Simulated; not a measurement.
**Te$_{2}$Mo: density, localisation and related maps**

Input file:

```
crystal:
  lattice:
    - [7.1133265634, -6.1603215092, 0.0]
    - [1.7783316408, 9.2404822639, 0.0]
    - [0.0, 0.0, 15.3316105713]
  atoms:
    - { symbol: Te, position: [0.9523809524, 0.1904761905, 0.6320701713] }
    - { symbol: Te, position: [0.6666666667, 0.3333333333, 0.6320701713] }
    - { symbol: Te, position: [0.380952381, 0.4761904762, 0.6320701713] }
    - { symbol: Te, position: [0.0952380952, 0.619047619, 0.6320701713] }
    - { symbol: Te, position: [0.8095238095, 0.7619047619, 0.6320701713] }
    - { symbol: Te, position: [0.5238095238, 0.9047619048, 0.6320701713] }
    - { symbol: Te, position: [0.2380952381, 0.0476190476, 0.6320701713] }
    - { symbol: Te, position: [0.1904761905, 0.2380952381, 0.1320701713] }
    - { symbol: Te, position: [0.9047619048, 0.380952381, 0.1320701713] }
    - { symbol: Te, position: [0.619047619, 0.5238095238, 0.1320701713] }
    - { symbol: Te, position: [0.3333333333, 0.6666666667, 0.1320701713] }
    - { symbol: Te, position: [0.0476190476, 0.8095238095, 0.1320701713] }
    - { symbol: Te, position: [0.7619047619, 0.9523809524, 0.1320701713] }
    - { symbol: Te, position: [0.4761904762, 0.0952380952, 0.1320701713] }
    - { symbol: Te, position: [0.1904761905, 0.2380952381, 0.3679298287] }
    - { symbol: Te, position: [0.9047619048, 0.380952381, 0.3679298287] }
    - { symbol: Te, position: [0.619047619, 0.5238095238, 0.3679298287] }
    - { symbol: Te, position: [0.3333333333, 0.6666666667, 0.3679298287] }
    - { symbol: Te, position: [0.0476190476, 0.8095238095, 0.3679298287] }
    - { symbol: Te, position: [0.7619047619, 0.9523809524, 0.3679298287] }
    - { symbol: Te, position: [0.4761904762, 0.0952380952, 0.3679298287] }
    - { symbol: Te, position: [0.9523809524, 0.1904761905, 0.8679298287] }
    - { symbol: Te, position: [0.6666666667, 0.3333333333, 0.8679298287] }
    - { symbol: Te, position: [0.380952381, 0.4761904762, 0.8679298287] }
    - { symbol: Te, position: [0.0952380952, 0.619047619, 0.8679298287] }
    - { symbol: Te, position: [0.8095238095, 0.7619047619, 0.8679298287] }
    - { symbol: Te, position: [0.5238095238, 0.9047619048, 0.8679298287] }
    - { symbol: Te, position: [0.2380952381, 0.0476190476, 0.8679298287] }
    - { symbol: Mo, position: [0.9523809524, 0.1904761905, 0.25] }
    - { symbol: Mo, position: [0.6666666667, 0.3333333333, 0.25] }
    - { symbol: Mo, position: [0.380952381, 0.4761904762, 0.25] }
    - { symbol: Mo, position: [0.0952380952, 0.619047619, 0.25] }
    - { symbol: Mo, position: [0.8095238095, 0.7619047619, 0.25] }
    - { symbol: Mo, position: [0.5238095238, 0.9047619048, 0.25] }
    - { symbol: Mo, position: [0.2380952381, 0.0476190476, 0.25] }
    - { symbol: Mo, position: [0.1904761905, 0.2380952381, 0.75] }
    - { symbol: Mo, position: [0.9047619048, 0.380952381, 0.75] }
    - { symbol: Mo, position: [0.619047619, 0.5238095238, 0.75] }
    - { symbol: Mo, position: [0.3333333333, 0.6666666667, 0.75] }
    - { symbol: Mo, position: [0.0476190476, 0.8095238095, 0.75] }
    - { symbol: Mo, position: [0.7619047619, 0.9523809524, 0.75] }
    - { symbol: Mo, position: [0.4761904762, 0.0952380952, 0.75] }
basis:
  ecutwfc: 420
  xc_grid: 2
kpoints:
  mp_grid: { grid: [2, 2, 2], shift: [0.0, 0.0, 0.0] }
hamiltonian:
  xc: pbe
scf:
  occupations: { method: gaussian, width: 0.01 }
output:
  forces: true
  stress: true
  eigenvalues: true
  write_density: true
  write_potential: true
  elf: true
  volumetric_format: npy
```

Run with:

```sh
dft run input.yaml --threads 4 --pin off --max-ram 10240MiB --backend cpu --events-out ev --progress --plain --runs-dir out
```

Space group P6₃/mmc; a structure from a database of computed crystals, not necessarily the ambient phase; computed without spin polarisation.

Computed with an electronic-structure code, DFT PBE, scalar-relativistic, plane waves, PAW.

Core electrons are frozen (PAW), and the valence fields are smoothed inside the atomic spheres.

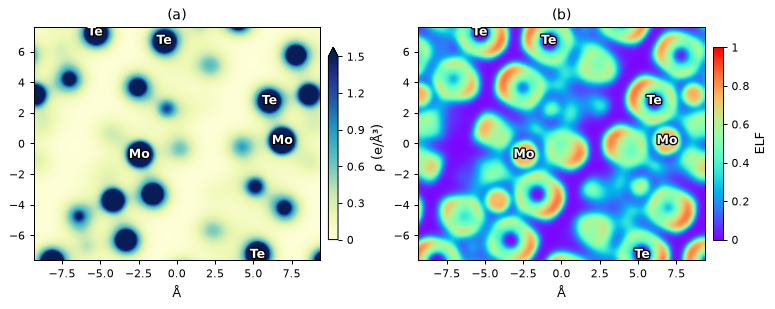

Figure 1. (a) valence pseudo-density; (b) electron localisation function on the (111) plane of the calculation cell.

**Interpret the plot.**

The section cuts through Te and Mo sites. Atoms just off the plane (Te, 0.3 Å away and Mo, 0.4 Å away) can leave unmarked features too. Te–Mo (2.74 Å): ρ at the midpoint is about 0.44 e/Å³; the ELF peaks at about 0.65 in the valence shell of Te, 1.2 Å from its nucleus, and is about 0.55 at the midpoint. Between the atoms the lowest density in this plane is 0.009 e/Å³. The features right at Mo lie inside the PAW spheres, where the map follows smoothed inner orbitals and isn't to be read closely.

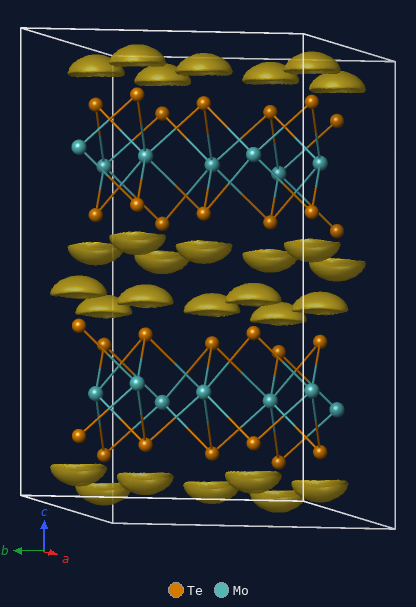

Figure 2. Isosurface of the electron localisation function at 0.75 (yellow), seen at an oblique angle. Core shells and regions of very low density are left out. Sticks mark near contacts.

**Identify the bonds, lone pairs and shells in this picture.**

The surface consists of 28 lobes on Te, pointing away from the bonds (lone pairs), counted in one cell of 42 atoms. Any copies at cell faces, edges or corners count once.

**Does the calculation make it a metal, or give it a gap?**

It is gapped, with a Kohn–Sham gap of 1.2 eV on the k-point mesh, an upper bound to the gap of this method.

Run time: a run of the PBE single point behind this (42 atoms in its input) took 54 s (wall time) on 4 threads of Arm Neoverse V2, with a peak memory of 7 GiB. The host was shared, and the program was a development build.
